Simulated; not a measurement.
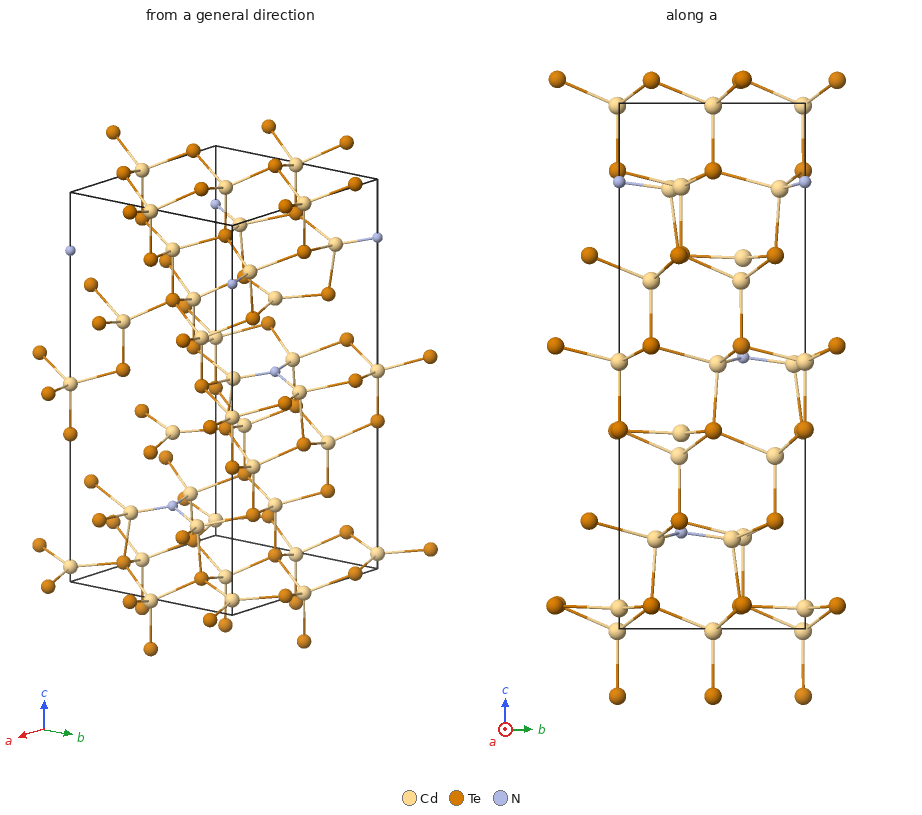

Crystal structure, ball-and-stick style, seen from a general direction and along the a axis. The parallelepiped is the drawn cell (a repeat of the simulation cell). A few atoms beyond the faces are included.

The bonds drawn are Cd–N up to 2.79 Å, Cd–Te up to 3.59 Å (cut-off distances).

The composition is Cd8Te7N.

### Describe the environment of the Te atoms.

Four Cd in a distorted tetrahedral arrangement.

### What lies around N?

Three Cd in a trigonal planar arrangement.

### Describe the connectivity.

The bonds build a three-dimensional framework.

The model was built from a structure listed in the Materials Project, repeated into a supercell with a point defect put in. The atoms were relaxed in a fixed cell with the program, DFT PBE, scalar-relativistic, plane waves, PAW.

The PBE relaxation behind this (16 atoms in its input) needed 21 min (wall time) on 4 threads of Intel Xeon 6975P-C (Granite Rapids), with a peak memory of 3.4 GiB. The host was shared, so the time is rough. The program was a development build.
